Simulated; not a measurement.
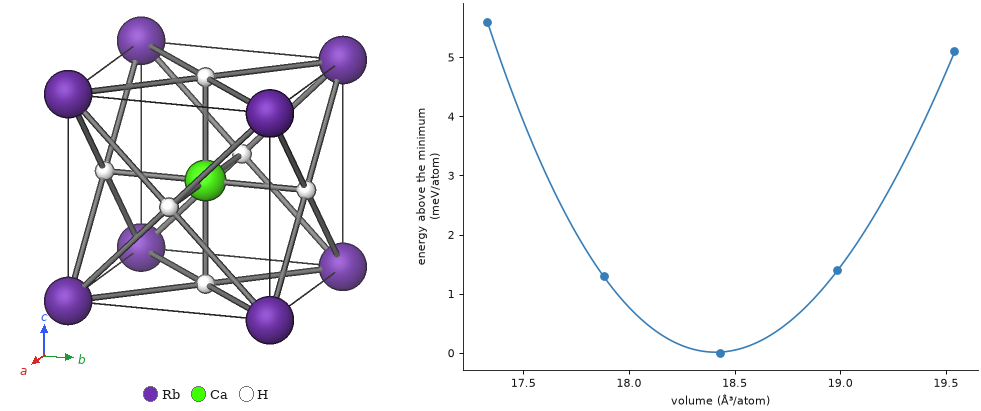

Plotted: energy above the minimum against volume for RbCaH₃, space group Pm-3m (No. 221). The conventional cell is drawn beside the plot.

Structure:
```cif
data_structure
_symmetry_space_group_name_H-M 'P 1'
_symmetry_Int_Tables_number 1
_cell_length_a 4.5171
_cell_length_b 4.5171
_cell_length_c 4.5171
_cell_angle_alpha 90.000
_cell_angle_beta 90.000
_cell_angle_gamma 90.000
_cell_volume 92.17
loop_
_atom_site_label
_atom_site_type_symbol
_atom_site_fract_x
_atom_site_fract_y
_atom_site_fract_z
_atom_site_occupancy
Rb1 Rb 0.00000 0.00000 0.00000 1
Ca1 Ca 0.50000 0.50000 0.50000 1
H1 H 0.00000 0.50000 0.50000 1
H2 H 0.50000 0.00000 0.50000 1
H3 H 0.50000 0.50000 0.00000 1
```

How it was computed, with an electronic-structure code: third-order Birch-Murnaghan fit to density functional energies at scaled volumes of the given relaxed cell, shape and atoms relaxed at each volume (as far as symmetry leaves them free); energies count from the fitted minimum; plane waves with PAW datasets, Γ-centred k mesh. Level: r2SCAN, no spin polarisation.

wave cutoff 500 eV; k mesh 6×6×6; occupations Gaussian; smearing width 0.02 eV.

From this curve and the settings, what does the calculation give for the pressure and gap on the k mesh at the same points?

The pressure falls from 1.74 GPa at volume 17.327 Å³/atom to −1.37 GPa at 19.539 Å³/atom, and changes sign near 18.41 Å³/atom. The gap on the k mesh stays open and runs from 3.720 eV at volume 17.327 Å³/atom to 3.803 eV at 19.539 Å³/atom.

| volume (Å³/atom) | pressure (GPa) | gap on the k mesh (eV) |
| --- | --- | --- |
| 17.327 | 1.74 | 3.720 |
| 17.880 | 0.79 | 3.748 |
| 18.433 | −0.03 | 3.771 |
| 18.986 | −0.75 | 3.789 |
| 19.539 | −1.37 | 3.803 |

Wall times with 5 atoms in the input, where recorded: r2SCAN single point (4 runs), 16 to 23 s each; r2SCAN cell relaxation, 49 s. They ran on one thread of AMD EPYC (Zen 3). Launch command: `dft run input.yaml --threads 1 --pin off --max-ram 2560MiB --backend cpu --events-out ev --progress --plain --runs-dir out`. The times give a sense of scale, and aren't a controlled comparison. The hosts were shared, so the times are rough. The program was a development build.
